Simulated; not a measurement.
Input

```
crystal:
  lattice:
    - [6.361, 0.0, 0.0]
    - [0.0, 7.407, 0.0]
    - [-2.0676980408, 0.0, 5.9044187531]
  atoms:
    - { symbol: Zr, position: [0.0, 0.1641, 0.25] }
    - { symbol: Zr, position: [0.0, 0.8359, 0.75] }
    - { symbol: Cl, position: [0.2263, 0.1076, 0.9978] }
    - { symbol: Cl, position: [0.7737, 0.1076, 0.5022] }
    - { symbol: Cl, position: [0.7737, 0.8924, 0.0022] }
    - { symbol: Cl, position: [0.2263, 0.8924, 0.4978] }
    - { symbol: Cl, position: [0.7448, 0.3629, 0.0205] }
    - { symbol: Cl, position: [0.2552, 0.3629, 0.4795] }
    - { symbol: Cl, position: [0.2552, 0.6371, 0.9795] }
    - { symbol: Cl, position: [0.7448, 0.6371, 0.5205] }
basis:
  ecutwfc: 500
  fft_grid_basis: typed
kpoints:
  mp_grid: { grid: [4, 4, 4] }
hamiltonian:
  xc: r2scan
  pseudopotentials: { kind: paw }
scf:
  occupations: { method: gaussian, width: 0.05 }
output:
  forces: true
  stress: true
  eigenvalues: true
  bader: true
  write_density: true
  volumetric_format: npy
  elf: true
```

Run with:

```sh
dft run input.yaml --threads 2 --pin off --max-ram 4096MiB --backend cpu --events-out ev --progress --plain --runs-dir out
```

The picture shows the conventional cell (a = 6.36 Å, b = 7.41 Å, c = 6.26 Å, α = 90.00°, β = 109.30°, γ = 90.00°).

Space group P2/c; not relaxed (largest force 0.3 eV/Å).

Computed with DFT r2SCAN, scalar-relativistic, plane waves, PAW.

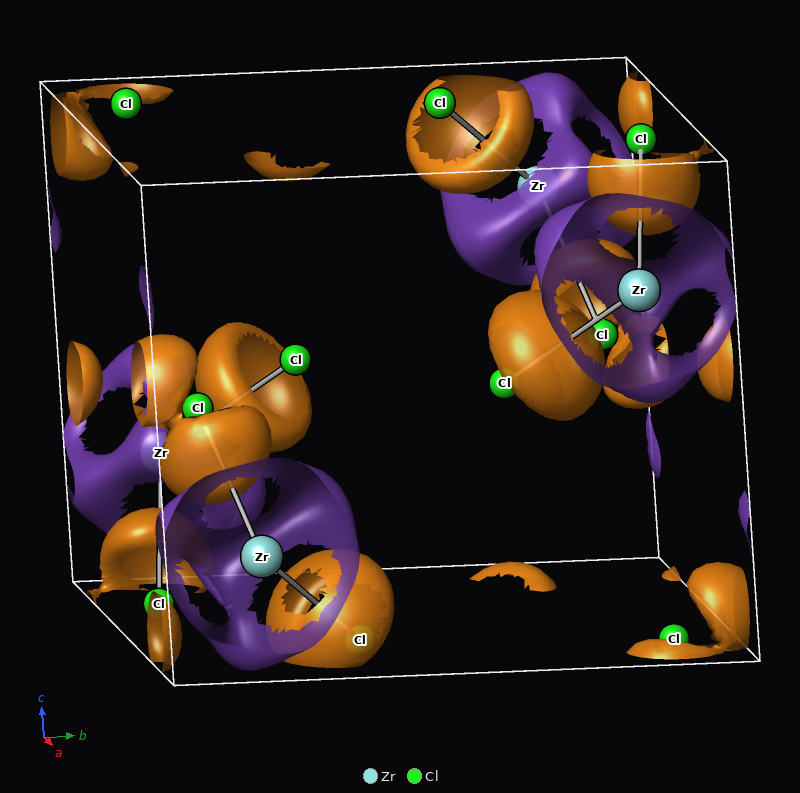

ZrCl₄. Deformation density (self-consistent density less superposed neutral spherical atoms): orange surfaces at +0.05 and purple ones at −0.05 e/Å³, in the conventional cell seen slightly off an axis (the regions close to the nuclei are left out). Cores are masked to 1.0 Å (Zr) and 0.7 Å (Cl).

Core electrons are frozen (PAW), so the fields are smoothed inside the atomic spheres.

### Read the map: where is density gained and where lost?

Cl–Zr (2.31 Å): Δρ is +0.15 e/Å³ at the midpoint (close to a masked core, so read it with care).
Over the whole cell, outside the masked cores, the largest gain, 0.21 e/Å³, lies 0.9 Å from a chlorine nucleus and 1.4 Å from a zirconium one, and the largest loss lies at the edge of the masked core of Zr.
The rearranged charge, half the integral of |Δρ|, is about 0.21 e an atom.
Bader charges: Zr +2.41 and Cl −0.65 to −0.55 e.

The run took 2.1 min on 2 threads of Arm Neoverse N1, on a shared host, peak memory 1.3 GiB.
